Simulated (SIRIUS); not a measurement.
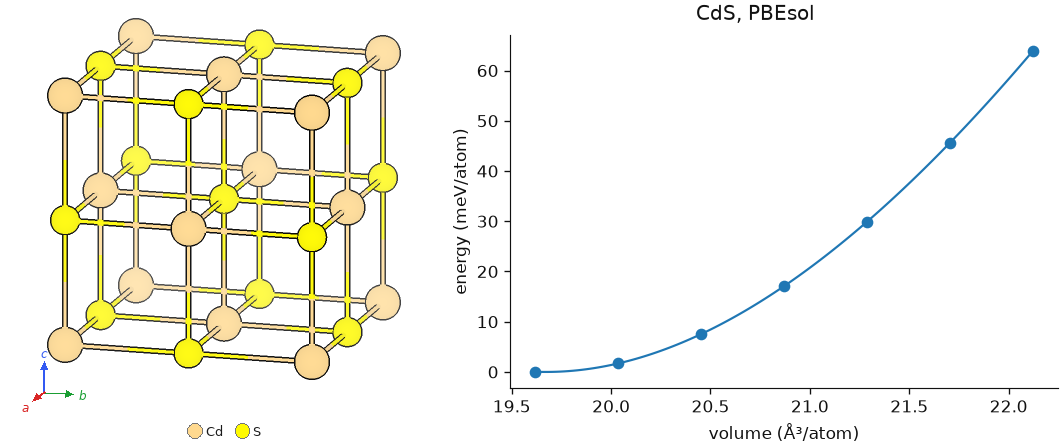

The plot gives the computed energy against volume for CdS, space group Fm-3m (No. 225). The conventional cell is drawn beside the plot.

Starting cell:
```yaml
crystal:
  lattice:
    - [0.00000, 2.75324, 2.75324]
    - [2.75324, 0.00000, 2.75324]
    - [2.75324, 2.75324, 0.00000]
  atoms:
    - { symbol: Cd, position: [0.00000, 0.00000, 0.00000] }
    - { symbol: S, position: [0.50000, 0.50000, 0.50000] }
```

Computed with SIRIUS 7.10.0: plane-wave DFT, no spin polarisation; energies at scaled volumes of the given cell, shape and fractions fixed, counted from the fit's minimum, third-order Birch-Murnaghan fit. Level: PBEsol.

```json
{"setting": "k mesh", "value": "8×8×8"}
{"setting": "occupations", "value": "Fermi–Dirac"}
{"setting": "smearing width", "value": "0.05 eV"}
{"setting": "potentials", "value": "dojo sr pbesol 0.4.1 standard"}
{"setting": "wave cutoff", "value": "1388 eV"}
{"setting": "density cutoff", "value": "5552 eV"}
```

This calculation gives: equilibrium volume 19.67 Å³/atom and bulk modulus 84.2 GPa.

Now Cd is replaced by Pb on all its sites, which gives PbS in the same structure. The second calculation uses wave cutoff 765.32 eV. How do these quantities change?

The equilibrium volume rises from 19.67 to 25.72 Å³/atom (+31 %) and the bulk modulus falls from 84.2 to 59.3 GPa (−30 %).

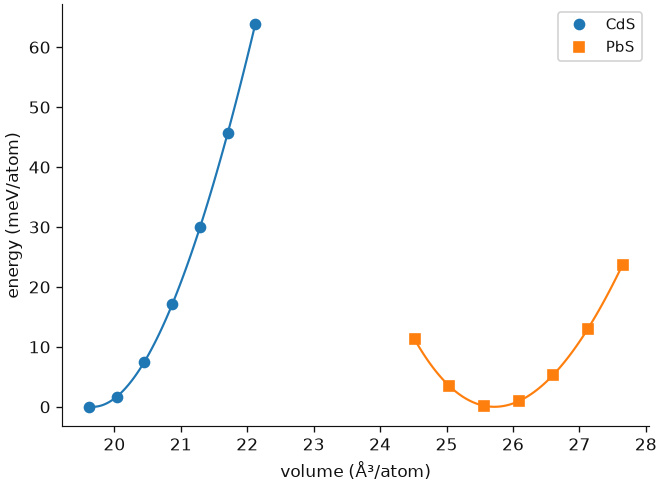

The two results together.

For CdS, limits of the calculation: the fit and the printed pressures may not fully agree, or the minimum may lie near the end of the range.

For PbS, limits of the calculation: spin-orbit coupling left out, heavy elements.

V0 and the bulk modulus come from third-order Birch–Murnaghan fits.

Cost: of two timed runs behind this (PBEsol equation of state; inputs of 2 atoms), the shorter took 7 min of wall time and the longer 9.9 min, on one thread of Arm Neoverse N1 or Arm Neoverse V1. The hosts were shared, so the times are rough.
